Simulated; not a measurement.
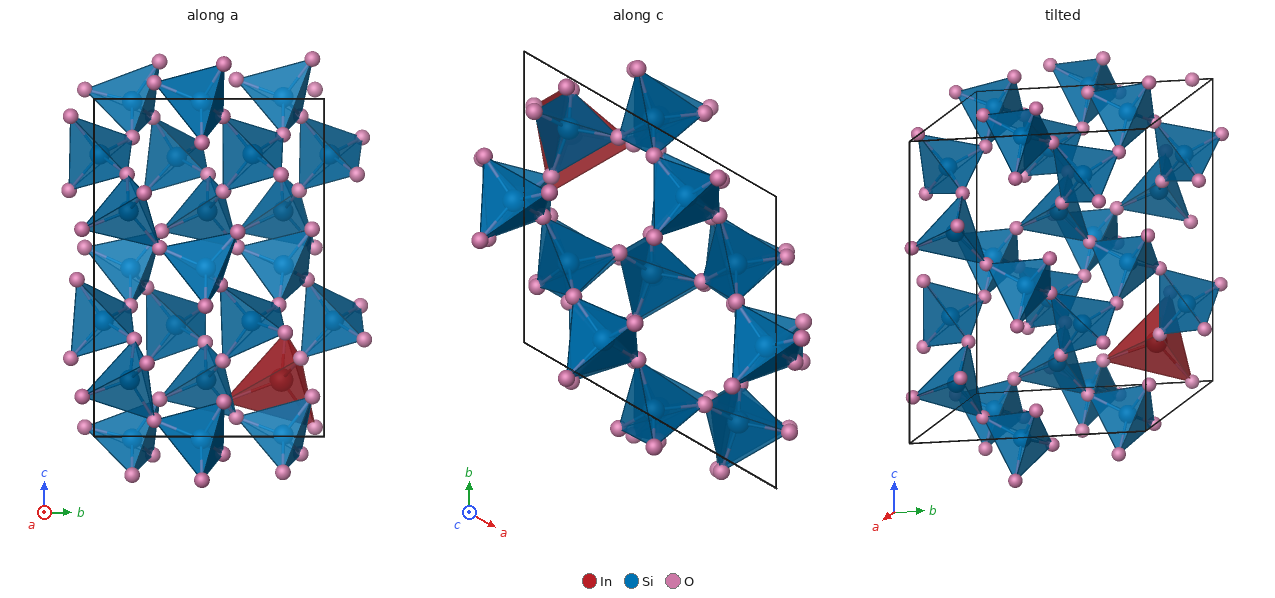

The figure gives a polyhedral picture of the atoms, viewed along the a axis, along the c axis and slightly off an axis. Atoms at the boundary of the simulation cell (the box) are drawn once for each face, edge or corner they touch. Some neighbours outside the box are added.

Bonding distances used: In–O up to 2.70 Å, O–Si up to 2.05 Å (cut-off distances).

The composition is InSi17O36.

To which atoms is each In bonded?

Answer. Four O in a distorted tetrahedral arrangement.

Describe the environment of the Si atoms.

Answer. Four O in a distorted tetrahedral arrangement.

Is the bonded network molecular, chain-like, layered or three-dimensional?

Answer. The bonds build a three-dimensional framework.

Describe the polyhedral units and how they are joined.

Answer. The polyhedra are InO4 tetrahedra and SiO4 tetrahedra; they share corners.

The cell started as a structure as deposited in the Crystallography Open Database, repeated into a supercell with a point defect put in. The atoms were relaxed in a fixed cell with DFT, PBE, plane-wave PAW, scalar-relativistic.

Run time: a run of the calculation behind this (54 atoms in its input) took 17 min of wall time on 4 threads of Arm Neoverse V1, with a peak memory of 4 GiB. Launch command: `dft run input.yaml --threads 4 --pin off --max-ram 8192MiB --backend cpu --events-out ev --progress --plain --runs-dir out`. The host was shared with other jobs. The program was a development build.
